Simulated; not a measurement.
Input file:

```
crystal:
  lattice:
    - [3.964696, 0.0, 0.0]
    - [0.0, 3.964696, 0.0]
    - [0.0, 0.0, 7.931052]
  atoms:
    - { symbol: Ba, position: [0.0, 0.0, 0.0] }
    - { symbol: La, position: [0.0, 0.0, 0.5] }
    - { symbol: Mn, position: [0.5, 0.5, 0.747851], spin: 4.0 }
    - { symbol: Mn, position: [0.5, 0.5, 0.252149], spin: 4.0 }
    - { symbol: O, position: [0.0, 0.5, 0.72827] }
    - { symbol: O, position: [0.5, 0.0, 0.72827] }
    - { symbol: O, position: [0.0, 0.5, 0.27173] }
    - { symbol: O, position: [0.5, 0.0, 0.27173] }
    - { symbol: O, position: [0.5, 0.5, 0.0] }
    - { symbol: O, position: [0.5, 0.5, 0.5] }
magnetization:
  spin_polarized: true
basis:
  ecutwfc: 420
  fft_grid_basis: typed
kpoints:
  mp_grid: { grid: [6, 6, 4] }
hamiltonian:
  xc: pbe
  hubbard: { sites: [{ species: Mn, l: d, u_eff: 3.9 }] }
scf:
  occupations: { method: gaussian, width: 0.05 }
output:
  forces: true
  stress: true
  eigenvalues: true
  bader: true
  write_density: true
  volumetric_format: npy
  populations: true
  elf: true
```

Run with:

```sh
dft run input.yaml --threads 2 --pin off --max-ram 4096MiB --backend cpu --events-out ev --progress --plain --runs-dir out
```

The picture shows the conventional cell (a = 3.96 Å, b = 3.96 Å, c = 7.93 Å, α = 90.00°, β = 90.00°, γ = 90.00°).

Space group P4/mmm; spin-polarised. Net moment 7.0 μB in the 10-atom cell of the calculation; other magnetic orders weren't tried. Effective Hubbard U: 3.9 eV on Mn d. The cell comes from a database of computed structures, not from a measurement.

The calculation used an electronic-structure code, DFT PBE+U, scalar-relativistic, plane waves, PAW.

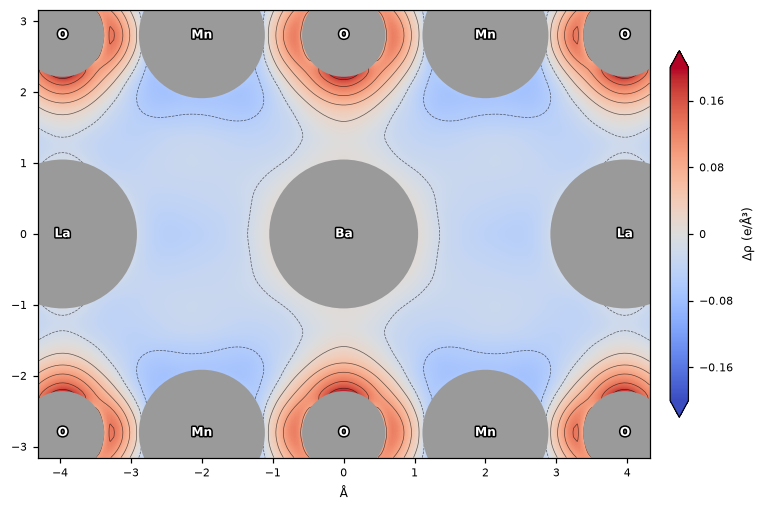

BaLaMn2O6. Bonding charge density, ρ(crystal) − Σ ρ(neutral atoms): a map on the (11̄0) plane of the conventional cell, with grey discs over the atomic cores. Cores are masked to 1.0 Å (Ba), 1.0 Å (La), 0.9 Å (Mn) and 0.6 Å (O).

Core electrons are frozen (PAW), so the fields are smoothed inside the atomic spheres.

Describe the bonding charge.

Mn–O (1.97 Å): Δρ is +0.04 e/Å³ at the midpoint (close to a masked core, so read it with care). La–O (2.68 Å): Δρ is about zero at the midpoint, so little or no bond charge builds up halfway (this contact isn't in the plane drawn). Ba–O (2.80 Å): Δρ is about zero at the midpoint, so little or no bond charge builds up halfway. La–Mn (3.42 Å): Δρ is −0.04 e/Å³ at the midpoint. Over the whole cell, outside the masked cores, the largest gain lies at the edge of the masked core of O, and the largest loss, 0.07 e/Å³, lies 1.0 Å from a manganese nucleus and 1.5 Å from an oxygen one. The rearranged charge, half the integral of |Δρ|, is about 0.24 e an atom. Bader charges: Ba +1.53, La +2.12, Mn +1.80 and O −1.25 to −1.18 e.

Run time: the run behind this (10 atoms in its input) needed 90 s (wall time) on 2 threads of Arm Neoverse V1, with a peak memory of 0.83 GiB. The host was shared, so the time is rough. The program was a development build.
